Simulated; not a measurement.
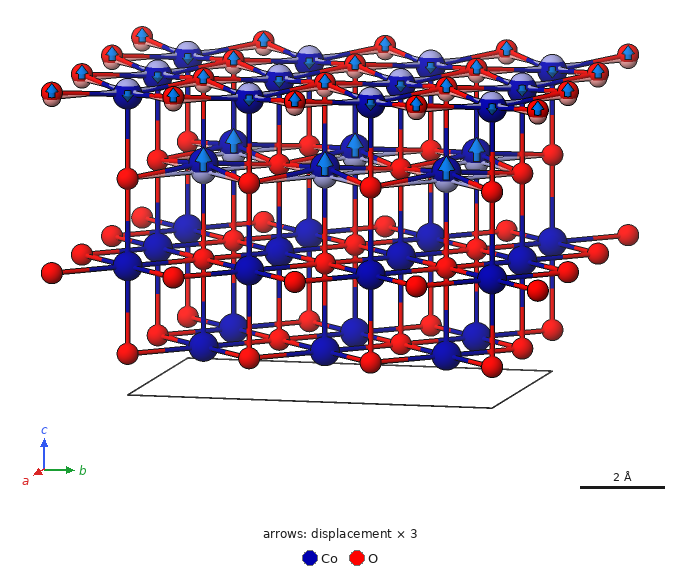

A constrained relaxation of a slab of composition CoO (cut from the I4/mmm phase). The starting structure is drawn faded, the final one solid; blue arrows show the displacements, magnified 3 times.

Style: ball-and-stick. Shown: the 2 × 3 repeat of the cell, outlined in the plane, without the vacuum, slightly off an axis.

Case: clean slab, lower half held. The slab is the (1 1 0) face of CoO. 4 atoms are held fixed.

The calculation used DFT PBE, scalar-relativistic, plane waves, PAW.

Input file:
```yaml
crystal:
  lattice:
    - [2.998104617, 0.0, 0.0]
    - [-0.0358981969, 2.9978896935, 0.0]
    - [0.0, 0.0, 23.3979028049]
  atoms:
    - { symbol: Co, position: [0.5, 0.5, 0.3632804218], spin: 2.73 }
    - { symbol: O, position: [0.0, 0.0, 0.3632804218], spin: 0.35 }
    - { symbol: Co, position: [0.0, 0.0, 0.4544268073], spin: 2.73 }
    - { symbol: O, position: [0.5, 0.5, 0.4544268073], spin: 0.35 }
    - { symbol: Co, position: [0.5, 0.5, 0.5455731927], spin: 2.73 }
    - { symbol: O, position: [0.0, 0.0, 0.5455731927], spin: 0.35 }
    - { symbol: Co, position: [0.0, 0.0, 0.6367195782], spin: 2.73 }
    - { symbol: O, position: [0.5, 0.5, 0.6367195782], spin: 0.35 }
basis:
  ecutwfc: 420
kpoints:
  mp_grid: { grid: [10, 10, 1] }
hamiltonian:
  xc: pbe
scf:
  occupations: { method: gaussian, width: 0.1 }
output:
  forces: true
  eigenvalues: true
  populations: true
magnetization:
  spin_polarized: true
relax:
  adjacent_minimum: "off"
  f_tol: 0.03
  max_steps: 70
  constraints: [{ sites: [0, 1, 2, 3] }]
efield:
  axis: 3
  dipole_correction: true
  ramp_width: 0.04
```

Run as
```bash
dft run input.yaml --threads 4 --pin off --max-ram 10240MiB --backend cpu --events-out ev --progress --plain --runs-dir out
```

Q: Atoms of which element are displaced furthest, and by how much?

A: Cobalt: up to 0.20 Å, against 0.12 Å for oxygen.

Q: What happened in the run?

A: Over 5 accepted moves (6 points after the start) the energy falls by 43.9 meV per cell of the calculation. Largest force component left free by the constraints: 0.27 eV/Å at the start, 0.019 eV/Å at the end. 1 step only repeated the SCF at the same geometry. The largest move is that of Co5, 0.20 Å along the normal (+c). Largest moves by element: Co 0.20 Å, O 0.12 Å. The cell doesn't change. Near-neighbour distances that change, for instance: O4–Co5 2.133 → 2.336 Å, Co5–O8 2.133 → 2.050 Å, Co5–O6 2.107 → 2.118 Å, Co5–O6 (another image) 2.133 → 2.143 Å. Among the angles between lasting bonds that change: Co5–O6–Co5 180.0° → 168.5°, O6–Co5–O6 180.0° → 168.5°, Co5–O6–Co5 180.0° → 168.6°. The run may lie on a higher electronic state than the lowest, so the end point isn't shown to be the ground-state structure. The run took 4.1 min on 4 threads of Arm Neoverse V1, on a shared host, peak memory 1 GiB.
